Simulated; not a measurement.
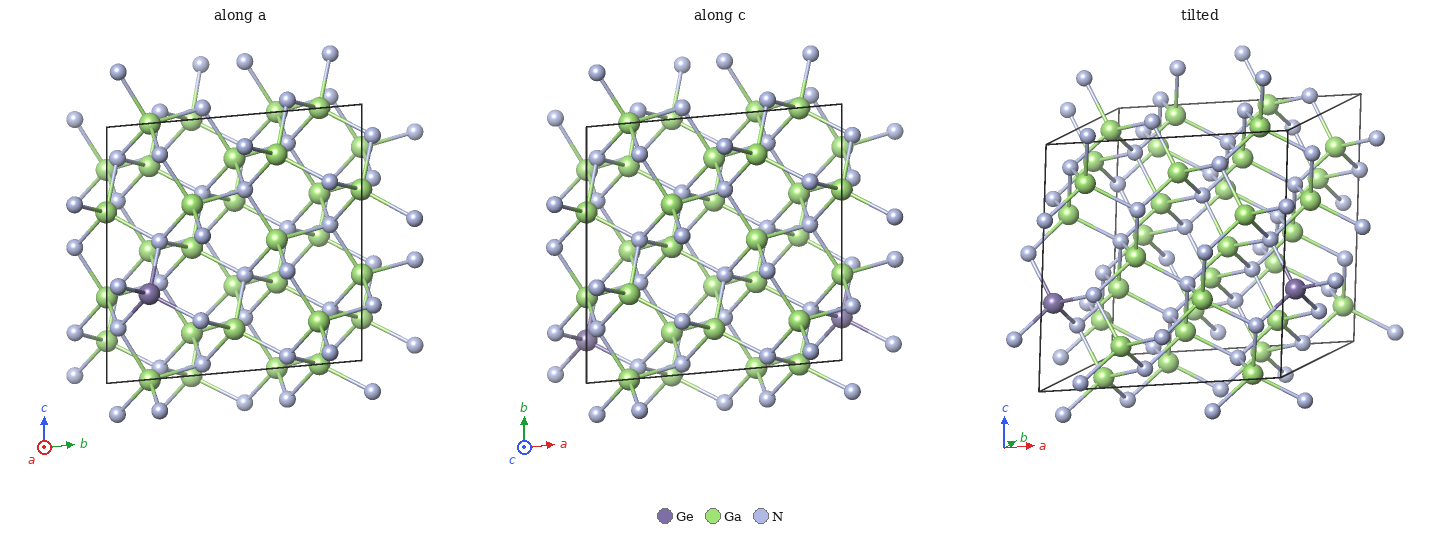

A ball-and-stick rendering, viewed along the a axis, along the c axis and slightly off an axis. Atoms at the boundary of the simulation cell (the box) are drawn once for each face, edge or corner they touch. Some atoms of the next cells are drawn as well. Cell: a = 8.302 Å, b = 8.302 Å, c = 8.302 Å, α = 84.36°, β = 84.36°, γ = 84.36°.

The structure is one of Ga23GeN24. Symmetry: R3 (No. 146), rhombohedral (trigonal R) lattice. The cell comprises 1 formula unit: 23 Ga, 1 Ge, 24 N. The neighbours of Ge are four N in a tetrahedral arrangement at about 1.9 Å. About every Ga there are four N in a tetrahedral arrangement at about 2.0 Å. The numbers of neighbours within bonding distance are N 4. The bonds build a three-dimensional framework.

The cell started as a structure listed in the Materials Project, repeated into a supercell with a point defect put in. The atoms were relaxed in a fixed cell with DFT PBE, scalar-relativistic, plane waves, PAW.

Cost: the PBE relaxation behind this (48 atoms in its input) took 2.8 min of wall time on 4 threads (processor not recorded). Launch command: `dft run input.yaml --threads 4 --pin off --max-ram 6144MiB --backend cpu --events-out ev --progress --plain --runs-dir out`. The program was a development build.
